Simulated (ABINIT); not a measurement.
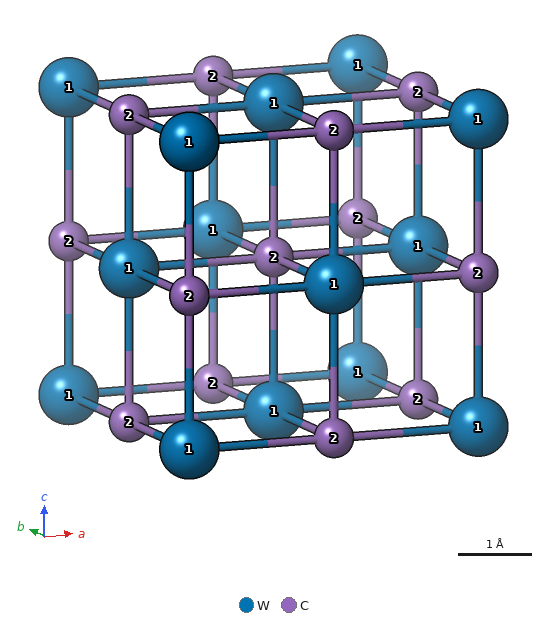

**Figure 1.** The structure (ball-and-stick view of the cell 4 times as large as that of the calculation, set on its symmetry axes, seen slightly off an axis; atoms are numbered from 1 in the order of the input). An atom can appear more than once, as a periodic image. Near neighbours in the periodic cell (some may lie outside the picture): W has 6 C at 2.16 Å; C has 6 W at 2.16 Å.

# Run report: WC, phonon calculation (part 1 of 2)

System: WC (Fm-3m, 2 atoms in the cell).
Method: Kohn-Sham DFT of a periodic cell, LDA, PseudoDojo NC SR LDA v0.4.1 standard, no spin polarisation (ABINIT 10.8.3).

The structure derives from a Materials Project entry.

Log
```
.Version 10.8.3 of ABINIT
 DATASET    1 : space group Fm -3 m (#225); Bravais cF (face-center cubic)
================================================================================
 Values of the parameters that define the memory need for DATASET  1.
     intxc =       0    ionmov =       0      iscf =       7    lmnmax =       8
     lnmax =       8     mgfft =      36  mpssoang =       4    mqgrid =    3001
     natom =       2  nloc_mem =       1    nspden =       1   nspinor =       1
    nsppol =       1      nsym =      48    n1xccc =    2501    ntypat =       2
    occopt =       3   xclevel =       1
       mpw =        1727          nfft =       46656          nkpt =          28
================================================================================
================================================================================

 DATASET    2 : space group Fm -3 m (#225); Bravais cF (face-center cubic)
================================================================================
 Values of the parameters that define the memory need for DATASET  2 (RF).
     intxc =       0      iscf =       7    lmnmax =       8     lnmax =       8
     mgfft =      36  mpssoang =       4    mqgrid =    3001     natom =       2
  nloc_mem =       1    nspden =       1   nspinor =       1    nsppol =       1
      nsym =      48    n1xccc =    2501    ntypat =       2    occopt =       3
   xclevel =       1
      nfft =       46656          nkpt =         432
================================================================================
================================================================================

--------------------------------------------------------------------------------
------------- Echo of variables that govern the present computation ------------
--------------------------------------------------------------------------------
 -outvars: echo values of preprocessed input variables --------
            acell      5.7751335022E+00  5.7751335022E+00  5.7751335022E+00 Bohr
              amu      1.83850000E+02  1.20110000E+01
          chkprim           0
      chksymtnons           0
             ecut      4.10000000E+01 Hartree
           ecutsm      5.00000000E-01 Hartree
           getwfk1          0
           getwfk2          1
              ixc           7
           jdtset        1    2
                       outvar_i_n : Printing only first  50 k-points.
           kptopt1          1
           kptopt2          2
         kptrlatt        6   -6    6     -6    6    6     -6   -6    6
          kptrlen      4.90036327E+01
            natom           2
            nband1         17
            nband2         17
           nbdbuf1          4
           nbdbuf2          2
           ndtset           2
            ngfft          36      36      36
             nkpt1         28
             nkpt2        432
            nline1          6
            nline2          4
             nqpt1          0
             nqpt2          1
            nstep          80
             nsym          48
           ntypat           2
                       prtocc : prtvol=0, do not print more k-points.
           occopt           3
        optdriver1          0
        optdriver2          1
           prtden           0
        prtebands           0
           prteig           0
            prtwf1          1
            prtwf2          0
           rfphon1          0
           rfphon2          1
            rprim      0.0000000000E+00  7.0710678120E-01  7.0710678120E-01
                       7.0710678120E-01  0.0000000000E+00  7.0710678120E-01
                       7.0710678120E-01  7.0710678120E-01  0.0000000000E+00
           shiftk      5.00000000E-01  5.00000000E-01  5.00000000E-01
          spgroup         225
           tolsym      1.00000000E-06
           tolvrs1     1.00000000E-15
           tolvrs2     1.00000000E-08
           tolwfr1     1.00000000E-14
           tolwfr2     0.00000000E+00
           tsmear      1.83746611E-03 Hartree
            typat      1  2
                       outvars : Printing only first  50 k-points.
           xangst      0.0000000000E+00  0.0000000000E+00  0.0000000000E+00
                       2.1609671400E+00  2.1609671400E+00  2.1609671400E+00
            xcart      0.0000000000E+00  0.0000000000E+00  0.0000000000E+00
                       4.0836360617E+00  4.0836360617E+00  4.0836360617E+00
             xred      0.0000000000E+00  0.0000000000E+00  0.0000000000E+00
                       5.0000000000E-01  5.0000000000E-01  5.0000000000E-01
            znucl       74.00000    6.00000

================================================================================

 chkinp: Checking input parameters for consistency, jdtset=   1.

 chkinp: Checking input parameters for consistency, jdtset=   2.

================================================================================
== DATASET  1 ==================================================================

--- !DatasetInfo
iteration_state: {dtset: 1, }
dimensions: {natom: 2, nkpt: 28, mband: 17, nsppol: 1, nspinor: 1, nspden: 1, mpw: 1727, }
cutoff_energies: {ecut:  41.0, pawecutdg:  -1.0, }
electrons: {nelect:   1.80000000E+01, charge:   0.00000000E+00, occopt:   3.00000000E+00, tsmear:   1.83746611E-03, }
meta: {optdriver: 0, ionmov: 0, optcell: 0, iscf: 7, paral_kgb: 0, }
...

 Exchange-correlation functional for the present dataset will be:
  LDA: Perdew-Wang 92 LSD fit to Ceperley-Alder data - ixc=7
  J.P.Perdew and Y.Wang, PRB 45, 13244 (1992)

 Real(R)+Recip(G) space primitive vectors, cartesian coordinates (Bohr,Bohr^-1):
 R(1)=  0.0000000  4.0836361  4.0836361  G(1)= -0.1224399  0.1224399  0.1224399
 R(2)=  4.0836361  0.0000000  4.0836361  G(2)=  0.1224399 -0.1224399  0.1224399
 R(3)=  4.0836361  4.0836361  0.0000000  G(3)=  0.1224399  0.1224399 -0.1224399
 Unit cell volume ucvol=  1.3619811E+02 bohr^3
 Angles (23,13,12)=  6.00000000E+01  6.00000000E+01  6.00000000E+01 degrees

 getcut: wavevector=  0.0000  0.0000  0.0000  ngfft=  36  36  36
         ecut(hartree)=     41.000   => boxcut(ratio)=   2.16264

--- Pseudopotential description ------------------------------------------------
- pspini: atom type   1  psp file is ./W.upf
  74.00000  14.00000  180309                  znucl, zion, pspdat
12 -1012 3 -1 1380                            pspcod,pspxc,lmax,lloc,mmax
     nproj     2     2     2     2

- pspini: atom type   2  psp file is ./C.upf
   6.00000   4.00000  180309                  znucl, zion, pspdat
12 -1012 1 -1 1234                            pspcod,pspxc,lmax,lloc,mmax
     nproj     2     2     0     0

   2.81287878E+02                                ecore*ucvol(ha*bohr**3)
--------------------------------------------------------------------------------

================================================================================

--- !BeginCycle
iteration_state: {dtset: 1, }
solver: {iscf: 7, nstep: 80, nline: 6, wfoptalg: 0, }
tolerances: {tolwfr: 1.00E-14, tolvrs: 1.00E-15, }
...

     iter   Etot(hartree)      deltaE(h)  residm     vres2
 ETOT  1  -81.749656090949    -8.175E+01 5.498E-02 9.755E+02
 ETOT  2  -81.629891020990     1.198E-01 5.374E-05 1.804E+03
 ETOT  3  -81.943274812211    -3.134E-01 5.291E-03 8.601E-01
 ETOT  4  -81.943381694741    -1.069E-04 3.649E-06 2.723E-01
 ETOT  5  -81.943405659954    -2.397E-05 3.669E-06 7.180E-02
 ETOT  6  -81.943417443613    -1.178E-05 2.367E-07 7.271E-03
 ETOT  7  -81.943418710652    -1.267E-06 4.660E-08 8.450E-05
 ETOT  8  -81.943418726110    -1.546E-08 5.359E-10 1.742E-07
 ETOT  9  -81.943418726140    -2.979E-11 1.232E-12 3.953E-10
 ETOT 10  -81.943418726139     5.400E-13 9.590E-15 2.916E-11
 ETOT 11  -81.943418726142    -2.927E-12 9.549E-15 3.087E-12
 ETOT 12  -81.943418726140     2.416E-12 9.348E-15 9.312E-14
 ETOT 13  -81.943418726142    -1.990E-12 9.170E-15 1.914E-16

 At SCF step   13  max residual=  9.17E-15 < tolwfr=  1.00E-14 AND vres2   =  1.91E-16 < tolvrs=  1.00E-15 =>converged.

 Cartesian components of stress tensor (hartree/bohr^3)
  sigma(1 1)=  9.75662723E-06  sigma(3 2)=  0.00000000E+00
  sigma(2 2)=  9.75662723E-06  sigma(3 1)=  0.00000000E+00
  sigma(3 3)=  9.75662723E-06  sigma(2 1)=  0.00000000E+00

--- !ResultsGS
iteration_state: {dtset: 1, }
comment   : Summary of ground state results
lattice_vectors:
- [  0.0000000,   4.0836361,   4.0836361, ]
- [  4.0836361,   0.0000000,   4.0836361, ]
- [  4.0836361,   4.0836361,   0.0000000, ]
lattice_lengths: [   5.77513,    5.77513,    5.77513, ]
lattice_angles: [ 60.000,  60.000,  60.000, ] # degrees, (23, 13, 12)
lattice_volume:   1.3619811E+02
convergence: {deltae: -1.990E-12, res2:  1.914E-16, residm:  9.170E-15, diffor: null, }
etotal    :  -8.19434187E+01
entropy   :   0.00000000E+00
fermie    :   7.04023821E-01
cartesian_stress_tensor: # hartree/bohr^3
- [  9.75662723E-06,   0.00000000E+00,   0.00000000E+00, ]
- [  0.00000000E+00,   9.75662723E-06,   0.00000000E+00, ]
- [  0.00000000E+00,   0.00000000E+00,   9.75662723E-06, ]
pressure_GPa:  -2.8705E-01
xred      :
- [  0.0000E+00,   0.0000E+00,   0.0000E+00,  W]
- [  5.0000E-01,   5.0000E-01,   5.0000E-01,  C]
cartesian_forces: # hartree/bohr
- [ -0.00000000E+00,  -0.00000000E+00,  -0.00000000E+00, ]
- [ -0.00000000E+00,  -0.00000000E+00,  -0.00000000E+00, ]
force_length_stats: {min:   0.00000000E+00, max:   0.00000000E+00, mean:   0.00000000E+00, }
...

 Integrated electronic density in atomic spheres:
 ------------------------------------------------
 Atom  Sphere_radius  Integrated_density
    1        2.00000         10.22740600
    2        2.00000          4.19832315
================================================================================

 ----iterations are completed or convergence reached----

 Mean square residual over all n,k,spin=   46.606E-16; max=  91.702E-16
 reduced coordinates (array xred) for    2 atoms
       0.000000000000      0.000000000000      0.000000000000
       0.500000000000      0.500000000000      0.500000000000
 rms dE/dt=  0.0000E+00; max dE/dt=  0.0000E+00; dE/dt below (all hartree)
    1       0.000000000000      0.000000000000      0.000000000000
    2       0.000000000000      0.000000000000      0.000000000000

 cartesian coordinates (angstrom) at end:
    1      0.00000000000000     0.00000000000000     0.00000000000000
    2      2.16096714001947     2.16096714001947     2.16096714001947

 cartesian forces (hartree/bohr) at end:
    1     -0.00000000000000    -0.00000000000000    -0.00000000000000
    2     -0.00000000000000    -0.00000000000000    -0.00000000000000
 frms,max,avg= 0.0000000E+00 0.0000000E+00   0.000E+00  0.000E+00  0.000E+00 h/b

 cartesian forces (eV/Angstrom) at end:
    1     -0.00000000000000    -0.00000000000000    -0.00000000000000
    2     -0.00000000000000    -0.00000000000000    -0.00000000000000
 frms,max,avg= 0.0000000E+00 0.0000000E+00   0.000E+00  0.000E+00  0.000E+00 e/A
 length scales=  5.775133502175  5.775133502175  5.775133502175 bohr
              =  3.056069037200  3.056069037200  3.056069037200 angstroms
 Fermi (or HOMO) energy (hartree) =   0.70402   Average Vxc (hartree)=  -0.53652
 Eigenvalues (hartree) for nkpt=  28  k points:
 kpt#   1, nband= 17, wtk=  0.02778, kpt= -0.0833 -0.1667  0.0000 (reduced coord)
  -2.05933   -0.74110   -0.73717   -0.73677    0.14764    0.52552    0.55640    0.57228
   0.60809    0.66565    0.71089    0.75540    0.82580    1.01627    1.12733    1.41778
   1.44299
      occupation numbers for kpt#   1
   2.00000    2.00000    2.00000    2.00000    2.00000    2.00000    2.00000    2.00000
   2.00000    2.00000    0.04668    0.00000    0.00000    0.00000    0.00000    0.00000
   0.00000
 prteigrs : prtvol=0 or 1, do not print more k-points.

--- !EnergyTerms
iteration_state     : {dtset: 1, }
comment             : Components of total free energy in Hartree
kinetic             :  2.46106954155288E+01
hartree             :  8.28894723105954E+00
xc                  : -1.86709043582377E+01
Ewald energy        : -6.69771268961605E+01
psp_core            :  2.06528471454302E+00
local_psp           : -4.37138136415775E+01
non_local_psp       :  1.24537497559713E+01
internal            : -8.19431677788730E+01
'-kT*entropy'       : -2.50947268571568E-04
total_energy        : -8.19434187261416E+01
total_energy_eV     : -2.22979401727319E+03
band_energy         : -3.94384227140711E+00
...

 Cartesian components of stress tensor (hartree/bohr^3)
  sigma(1 1)=  9.75662723E-06  sigma(3 2)=  0.00000000E+00
  sigma(2 2)=  9.75662723E-06  sigma(3 1)=  0.00000000E+00
  sigma(3 3)=  9.75662723E-06  sigma(2 1)=  0.00000000E+00

-Cartesian components of stress tensor (GPa)         [Pressure= -2.8705E-01 GPa]
- sigma(1 1)=  2.87049883E-01  sigma(3 2)=  0.00000000E+00
- sigma(2 2)=  2.87049883E-01  sigma(3 1)=  0.00000000E+00
- sigma(3 3)=  2.87049883E-01  sigma(2 1)=  0.00000000E+00
```
